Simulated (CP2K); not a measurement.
Single-point calculation, with input and output: SnS

System: SnS (Cmcm, 4 atoms in the cell).
Method: DFT, PBE, Gaussian and plane waves, basis DZVP-MOLOPT-SR-GTH, GTH potentials (CP2K 2026.2).

The structure derives from an entry of the Crystallography Open Database. The geometry comes from this level: r2scan-rvv10.

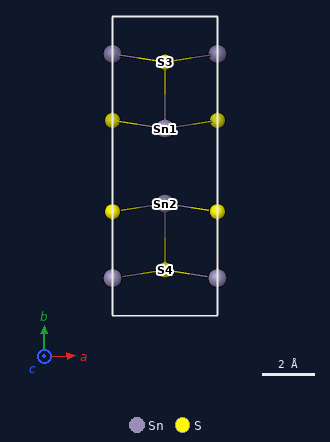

**Figure 1.** The structure (ball-and-stick view of the cell 2 times as large as that of the calculation, set on its symmetry axes, along the c axis; atoms are numbered from 1 in the order of the input). Near neighbours in the crystal (not all of them lie inside the picture): Sn has 5 S at 2.57 to 2.89 Å; S has 5 Sn at 2.57 to 2.89 Å.

### Input file
```
&GLOBAL
 PROJECT run
 RUN_TYPE ENERGY_FORCE
 PRINT_LEVEL LOW
&END GLOBAL
&FORCE_EVAL
 METHOD QS
 STRESS_TENSOR ANALYTICAL
 &DFT
  BASIS_SET_FILE_NAME BASIS_MOLOPT
  POTENTIAL_FILE_NAME GTH_POTENTIALS
  &QS
   EXTRAPOLATION USE_GUESS
  &END QS
  &MGRID
   CUTOFF 350
   REL_CUTOFF 50
  &END MGRID
  &XC
   &XC_FUNCTIONAL PBE
   &END XC_FUNCTIONAL
  &END XC
  &KPOINTS
   SCHEME MONKHORST-PACK 5 5 5
   SYMMETRY F
   FULL_GRID F
  &END KPOINTS
  &SCF
   ADDED_MOS 10
   EPS_SCF 1e-6
   MAX_SCF 80
   &DIAGONALIZATION
   &END DIAGONALIZATION
   &MIXING
    METHOD BROYDEN_MIXING
    ALPHA 0.3
   &END MIXING
   &SMEAR
    METHOD FERMI_DIRAC
    ELECTRONIC_TEMPERATURE [K] 232
   &END SMEAR
   &PRINT
    &ITERATION_INFO
    &END ITERATION_INFO
   &END PRINT
  &END SCF
  &PRINT
   &BAND_STRUCTURE
    FILE_NAME bands.bs
    ADDED_MOS 6
    &KPOINT_SET
     UNITS B_VECTOR
     SPECIAL_POINT 0.00000000 0.00000000 0.00000000
     NPOINTS 0
    &END KPOINT_SET
    &KPOINT_SET
     UNITS B_VECTOR
     SPECIAL_POINT -0.50000000 0.50000000 0.00000000
     NPOINTS 0
    &END KPOINT_SET
    &KPOINT_SET
     UNITS B_VECTOR
     SPECIAL_POINT -0.28074528 0.71925472 0.00000000
     NPOINTS 0
    &END KPOINT_SET
    &KPOINT_SET
     UNITS B_VECTOR
     SPECIAL_POINT 0.28074528 0.28074528 0.00000000
     NPOINTS 0
    &END KPOINT_SET
    &KPOINT_SET
     UNITS B_VECTOR
     SPECIAL_POINT 0.00000000 0.00000000 0.50000000
     NPOINTS 0
    &END KPOINT_SET
    &KPOINT_SET
     UNITS B_VECTOR
     SPECIAL_POINT 0.28074528 0.28074528 0.50000000
     NPOINTS 0
    &END KPOINT_SET
    &KPOINT_SET
     UNITS B_VECTOR
     SPECIAL_POINT -0.28074528 0.71925472 0.50000000
     NPOINTS 0
    &END KPOINT_SET
    &KPOINT_SET
     UNITS B_VECTOR
     SPECIAL_POINT -0.50000000 0.50000000 0.50000000
     NPOINTS 0
    &END KPOINT_SET
    &KPOINT_SET
     UNITS B_VECTOR
     SPECIAL_POINT 0.00000000 0.50000000 0.00000000
     NPOINTS 0
    &END KPOINT_SET
    &KPOINT_SET
     UNITS B_VECTOR
     SPECIAL_POINT 0.29166700 0.29296900 0.00000000
     NPOINTS 0
    &END KPOINT_SET
    &KPOINT_SET
     UNITS B_VECTOR
     SPECIAL_POINT -0.50000000 -0.50000000 0.33333333
     NPOINTS 0
    &END KPOINT_SET
   &END BAND_STRUCTURE
  &END PRINT
 &END DFT
 &SUBSYS
  &CELL
   A 6.13523743 0.00000000 0.00000000
   B -4.79145980 3.83184700 0.00000000
   C -0.00000000 -0.00000000 4.06470823
  &END CELL
  &COORD
   SCALED
   Sn 0.87474602 0.12525398 0.25000000
   Sn 0.12525398 0.87474602 0.75000000
   S 0.65244064 0.34755936 0.25000000
   S 0.34755936 0.65244064 0.75000000
  &END COORD
  &KIND Sn
   BASIS_SET DZVP-MOLOPT-SR-GTH
   POTENTIAL GTH-PBE
  &END KIND
  &KIND S
   BASIS_SET DZVP-MOLOPT-SR-GTH
   POTENTIAL GTH-PBE
  &END KIND
 &END SUBSYS
 &PRINT
  &STRESS_TENSOR
  &END STRESS_TENSOR
  &FORCES
  &END FORCES
 &END PRINT
&END FORCE_EVAL
```

Run on 2 threads of Arm Neoverse V2, 24 GiB of memory available, shared host.

Launched with:
```bash
cp2k.psmp -i run.inp
```

### Output
```
o0q8_4

 CP2K| version string:                                       CP2K version 2026.2
 CP2K|            -lib tblite libvori libbqb
 CP2K| Input file name                                                   run.inp

 GLOBAL| Force Environment number                                              1
 GLOBAL| Cholesky decomposition library                                ScaLAPACK
 GLOBAL| Direct generalized diagonalization requested                          F
 GLOBAL| Matrix multiplication library                                 ScaLAPACK

 GENERATE|  Preliminary Number of Bonds generated:                             0
 GENERATE|  Achieved consistency in connectivity generation.

 *******************************************************************************
 *******************************************************************************
 **                                                                           **
 **     #####                         ##              ##                      **
 **    ##   ##            ##          ##              ##                      **
 **   ##     ##                       ##            ######                    **
 **   ##     ##  ##   ##  ##   #####  ##  ##   ####   ##    #####    #####    **
 **   ##     ##  ##   ##  ##  ##      ## ##   ##      ##   ##   ##  ##   ##   **
 **   ##  ## ##  ##   ##  ##  ##      ####     ###    ##   ######   ######    **
 **    ##  ###   ##   ##  ##  ##      ## ##      ##   ##   ##       ##        **
 **     #######   #####   ##   #####  ##  ##  ####    ##    #####   ##        **
 **           ##                                                    ##        **
 **                                                                           **
 **                                                ... make the atoms dance   **
 **                                                                           **
 **                      J. Chem. Phys. 152, 194103 (2020)                    **
 **                                                                           **
 *******************************************************************************

 TOTAL NUMBERS AND MAXIMUM NUMBERS

  Total number of            - Atomic kinds:                                   2
                             - Atoms:                                          4
                             - Shell sets:                                     4
                             - Shells:                                        20
                             - Primitive Cartesian functions:                 18
                             - Cartesian basis functions:                     56
                             - Spherical basis functions:                     52

  Maximum angular momentum of- Orbital basis functions:                        2
                             - Local part of the GTH pseudopotential:          0
                             - Non-local part of the GTH pseudopotential:      4

 SCF PARAMETERS         Density guess:                                    ATOMIC
                        --------------------------------------------------------
                        max_scf:                                              80
                        max_scf_history:                                       0
                        max_diis:                                              4
                        --------------------------------------------------------
                        eps_scf:                                        1.00E-06
                        eps_scf_history:                                0.00E+00
                        eps_diis:                                       1.00E-01
                        eps_eigval:                                     1.00E-05
                        --------------------------------------------------------
                        level_shift [a.u.]:                             0.000000
                        added MOs                                        10    0
                        --------------------------------------------------------
                        Mixing method:                            BROYDEN_MIXING
                                                charge density mixing in g-space
                        --------------------------------------------------------
                        Smear method:                                FERMI_DIRAC
                        Electronic temperature [K]:                        232.0
                        Electronic temperature [a.u.]:                  7.35E-04
                        Accuracy threshold:                             1.00E-10
                        --------------------------------------------------------
                        No outer SCF

 Extrapolation method: initial_guess

 Number of electrons:                                                         20
 Number of occupied orbitals:                                                 10
 Number of molecular orbitals:                                                20

 Number of orbital functions:                                                 52
 Number of independent orbital functions:                                     52

 SCF WAVEFUNCTION OPTIMIZATION

  ------------------------------------------------------------------------------
     1 NoMix/Diag. 0.30E+00    0.5     0.36127469       -27.5328729810 -2.75E+01
     2 Broy./Diag. 0.30E+00    0.8     0.07948022       -26.9271250338  6.06E-01
     3 Broy./Diag. 0.30E+00    0.8     0.05109216       -27.3676444506 -4.41E-01
     4 Broy./Diag. 0.30E+00    0.8     0.01108038       -27.4955453639 -1.28E-01
     5 Broy./Diag. 0.30E+00    0.8     0.00251655       -27.4592878568  3.63E-02
     6 Broy./Diag. 0.30E+00    0.8     0.00153876       -27.4604021281 -1.11E-03
     7 Broy./Diag. 0.30E+00    0.8     0.00021097       -27.4583299152  2.07E-03
     8 Broy./Diag. 0.30E+00    0.8     0.00003865       -27.4587249206 -3.95E-04
     9 Broy./Diag. 0.30E+00    0.8     0.00001257       -27.4587686481 -4.37E-05
    10 Broy./Diag. 0.30E+00    0.8     0.00000518       -27.4588532717 -8.46E-05
    11 Broy./Diag. 0.30E+00    0.8     0.00000700       -27.4589802772 -1.27E-04
    12 Broy./Diag. 0.30E+00    0.8     0.00000123       -27.4590013325 -2.11E-05
    13 Broy./Diag. 0.30E+00    0.8     0.00000074       -27.4589953361  6.00E-06

  *** SCF run converged in    13 steps ***

  Electronic density on regular grids:        -20.0000000000        0.0000000000
  Core density on regular grids:               19.9999999950       -0.0000000050
  Total charge density on r-space grids:       -0.0000000050
  Total charge density g-space grids:          -0.0000000050

  Overlap energy of the core charge distribution:               0.00000000039731
  Self energy of the core charge distribution:                -63.27982342035048
  Core Hamiltonian energy:                                     14.05967314446413
  Hartree energy:                                              28.34304441026408
  Exchange-correlation energy:                                 -6.58188947081040
  Electronic entropic energy:                                  -0.00000000003517
  Fermi energy:                                                 0.19228313497221

  Total energy:                                               -27.45899533607053
  Total energy (extrapolated to T->0):                        -27.45899533605295

 KPOINTS| Band Structure Calculation
 KPOINTS| Number of k-point sets                                              11
 KPOINTS| Number of added MOs/bands                                            6
 KPOINTS| Number of k-points in set    1                                       1
 KPOINTS| In units of b-vector [2pi/Bohr]
 KPOINTS| Special point     1 not specifi     0.000000     0.000000     0.000000
 KPOINTS| Time for k-point line                                            0.003
 KPOINTS| Number of k-points in set    2                                       1
 KPOINTS| In units of b-vector [2pi/Bohr]
 KPOINTS| Special point     1 not specifi    -0.500000     0.500000     0.000000
 KPOINTS| Time for k-point line                                            0.003
 KPOINTS| Number of k-points in set    3                                       1
 KPOINTS| In units of b-vector [2pi/Bohr]
 KPOINTS| Special point     1 not specifi    -0.280745     0.719255     0.000000
 KPOINTS| Time for k-point line                                            0.003
 KPOINTS| Number of k-points in set    4                                       1
 KPOINTS| In units of b-vector [2pi/Bohr]
 KPOINTS| Special point     1 not specifi     0.280745     0.280745     0.000000
 KPOINTS| Time for k-point line                                            0.003
 KPOINTS| Number of k-points in set    5                                       1
 KPOINTS| In units of b-vector [2pi/Bohr]
 KPOINTS| Special point     1 not specifi     0.000000     0.000000     0.500000
 KPOINTS| Time for k-point line                                            0.003
 KPOINTS| Number of k-points in set    6                                       1
 KPOINTS| In units of b-vector [2pi/Bohr]
 KPOINTS| Special point     1 not specifi     0.280745     0.280745     0.500000
 KPOINTS| Time for k-point line                                            0.003
 KPOINTS| Number of k-points in set    7                                       1
 KPOINTS| In units of b-vector [2pi/Bohr]
 KPOINTS| Special point     1 not specifi    -0.280745     0.719255     0.500000
 KPOINTS| Time for k-point line                                            0.003
 KPOINTS| Number of k-points in set    8                                       1
 KPOINTS| In units of b-vector [2pi/Bohr]
 KPOINTS| Special point     1 not specifi    -0.500000     0.500000     0.500000
 KPOINTS| Time for k-point line                                            0.003
 KPOINTS| Number of k-points in set    9                                       1
 KPOINTS| In units of b-vector [2pi/Bohr]
 KPOINTS| Special point     1 not specifi     0.000000     0.500000     0.000000
 KPOINTS| Time for k-point line                                            0.003
 KPOINTS| Number of k-points in set   10                                       1
 KPOINTS| In units of b-vector [2pi/Bohr]
 KPOINTS| Special point     1 not specifi     0.291667     0.292969     0.000000
 KPOINTS| Time for k-point line                                            0.003
 KPOINTS| Number of k-points in set   11                                       1
 KPOINTS| In units of b-vector [2pi/Bohr]
 KPOINTS| Special point     1 not specifi    -0.500000    -0.500000     0.333333
 KPOINTS| Time for k-point line                                            0.003

 ENERGY| Total FORCE_EVAL ( QS ) energy [hartree]            -27.458994048961650

 FORCES| Atomic forces [hartree/bohr]
 FORCES|   Atom     x               y               z               |f|
 FORCES|      1  5.47734360E-03 -1.92085254E-03  3.86121900E-07   5.80439209E-03
 FORCES|      2 -5.47733110E-03  1.92089774E-03 -3.86121441E-07   5.80439525E-03
 FORCES|      3 -4.60900576E-03  1.61628287E-03 -1.57479738E-06   4.88418948E-03
 FORCES|      4  4.60899327E-03 -1.61632806E-03  1.57479733E-06   4.88419265E-03
 FORCES| Sum     9.06108522E-13 -5.47728529E-13  4.13328167E-13
 FORCES| Total atomic force                                       1.13660871E-12

 STRESS| Analytical stress tensor [bar]
 STRESS|                        x                   y                   z
 STRESS|      x        3.66032740983E+04  -1.46743616875E+03   3.63886582972E-03
 STRESS|      y       -1.46743616875E+03   3.29337737866E+04  -1.27593438815E-03
 STRESS|      z        3.63886582972E-03  -1.27593438815E-03   3.29041417519E+04
 STRESS| 1/3 Trace                                             3.41470632123E+04
 STRESS| Determinant                                           3.95945599818E+13

 STRESS| Eigenvectors and eigenvalues of the analytical stress tensor [bar]
 STRESS|                        1                   2                   3
 STRESS| Eigenvalues   3.24191246482E+04   3.29041417519E+04   3.71179232367E+04
 STRESS|      x           0.330949866479     -0.000000863374      0.943648338035
 STRESS|      y           0.943648338036      0.000000303340     -0.330949866479
 STRESS|      z          -0.000000000513      1.000000000000      0.000000915112
```

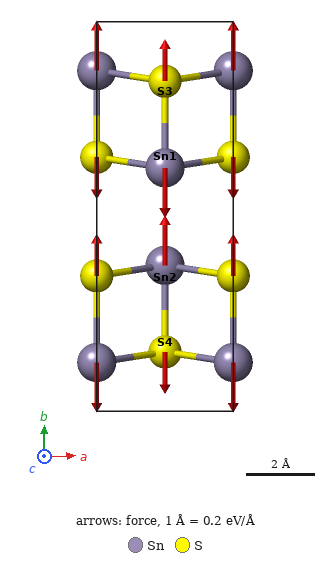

**Figure 2.** Forces on the atoms as red arrows (ball-and-stick view of the cell 2 times as large as that of the calculation, set on its symmetry axes, along the c axis; atoms are numbered from 1 in the order of the input). The largest act on Sn1, Sn2 (0.30 eV/Å); S3, S4 (0.25 eV/Å). The geometry is not a stationary point of this energy.

### Summary

| quantity | value |
| --- | --- |
| outcome | converged |
| space group (tolerance 0.01 Å) | Cmcm (63) |
| electrons treated | 20 |
| free energy | −747.1973 eV |
| band gap | 0.14 eV |
| pressure | 3.41 GPa |
| largest force (length of the vector) | 0.298 eV/Å |
| wall time | 12 s (CPU time 22 s) |
| peak memory | 0.3 GiB |
